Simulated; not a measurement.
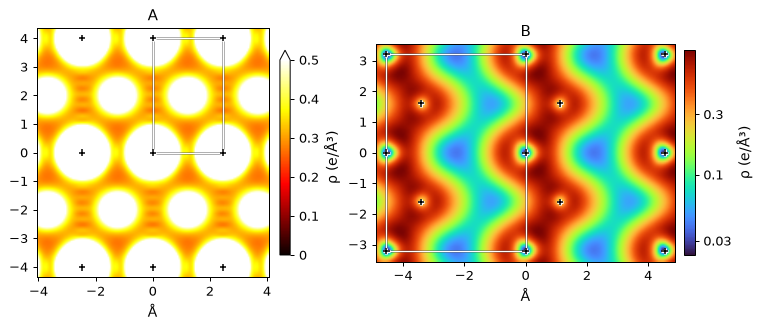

The valence electron density of 2 systems, each on a plane through atoms (crosses mark nuclei in the plane).

Method: Kohn-Sham DFT of a periodic cell, PBEsol, built-in PAW.

System 1: Co, the (100) plane of the conventional cell. Space group P6₃/mmc; a cell that goes back to a database of computed crystals (as listed there, or changed since), not necessarily the ambient phase; computed pressure about −6 GPa in this cell; spin-polarised.

```yaml
crystal:
  lattice:
    - [2.47200, 0.00000, 0.00000]
    - [-1.23600, 2.14081, 0.00000]
    - [0.00000, 0.00000, 4.02114]
  atoms:
    - { symbol: Co, position: [0.66667, 0.33333, 0.75000] }
    - { symbol: Co, position: [0.33333, 0.66667, 0.25000] }
```

System 2: BP, the (110) plane of the conventional cell. Space group F-43m.

```
P B
1.0
     4.53800    0.00000    0.00000
     0.00000    0.00000   -4.53800
     0.00000    4.53800    0.00000
P B
4 4
Cartesian
  3.4035 1.1345 -3.4035
  1.1345 3.4035 -3.4035
  1.1345 1.1345 -1.1345
  3.4035 3.4035 -1.1345
  2.2690 0.0000 -2.2690
  0.0000 2.2690 -2.2690
  0.0000 0.0000 0.0000
  2.2690 2.2690 0.0000
```

Question: Match each panel to its system.

Answer: Panel A is system 1, Co: the plane holds Co. Co–Co (2.47 Å): ρ is about 0.37 e/Å³ halfway. Panel B is system 2, BP: the plane holds P and B. B–P (1.97 Å): the density is about 0.89 e/Å³ at the midpoint.

Of two timed runs behind this (inputs of 2 atoms), the shorter took 2.2 s of wall time and the longer 6.5 s, on 2 threads of Intel Xeon at 2.7 GHz. Of these: PBEsol single point, 6.5 s. Launch command: `dft run input.yaml --threads 2 --pin off --max-ram 5632MiB --backend cpu --events-out ev --progress --plain --runs-dir out`. The hosts were shared, so the times are rough. The program was a development build.
